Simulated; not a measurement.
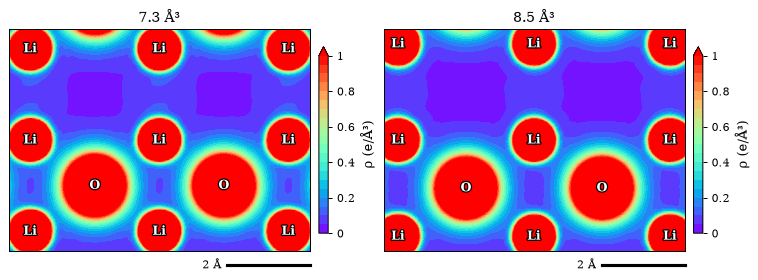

Li2O. The valence electron density of cells scaled evenly to different volumes (given per atom above each panel), on the (11̄0) plane of each (indices in the axes of the cell below), at one length scale and on one colour scale.

These are results of DFT PBE, scalar-relativistic, plane waves, PAW, not measurements.

The density is the valence pseudo-density of a PAW calculation; it isn't the true density close to the nuclei.

The largest cell:

```yaml
crystal:
  lattice:
    - [0.00000, 2.33593, 2.33593]
    - [2.33593, 0.00000, 2.33593]
    - [2.33593, 2.33593, 0.00000]
  atoms:
    - { symbol: Li, position: [0.25000, 0.25000, 0.25000] }
    - { symbol: Li, position: [0.75000, 0.75000, 0.75000] }
    - { symbol: O, position: [0.00000, 0.00000, 0.00000] }
```

| volume (Å³/atom) | Li–O contact in the plane (Å) | ρ at its midpoint (e/Å³) | pressure (GPa) | gap on the mesh (eV) | 
| --- | --- | --- | --- | --- |
| 7.26 | 1.920 | 0.434 | 13.0 | 5.23 | 
| 7.75 | 1.962 | ? | ? | ? | 
| 8.50 | 2.023 | 0.346 | −2.2 | 4.92 | 

Estimate the missing row, and compare with the calculation.

Over the known rows ln ρ falls by 2.20 per Å of Li–O distance (the line through the two), which gives 0.396 e/Å³ at 1.962 Å; the calculation gives 0.394 e/Å³. For the pressure, a straight line in volume between the neighbouring rows gives 7.0 GPa; the calculation gives 5.5, lower because pressure rises ever faster on compression. For the gap on the mesh, a straight line in volume between the neighbouring rows gives 5.11 eV; the calculation gives 5.10.

Run times: 3 timed runs behind this (PBE single point; inputs of 3 atoms) took 0.44 to 0.46 s of wall time each, on one thread of Intel Xeon 6975P-C (Granite Rapids). Launch command: `dft run input.yaml --threads 1 --pin off --max-ram 2560MiB --backend cpu --events-out ev --progress --plain --runs-dir out`. The hosts were shared, so the times are rough. The program was a development build.
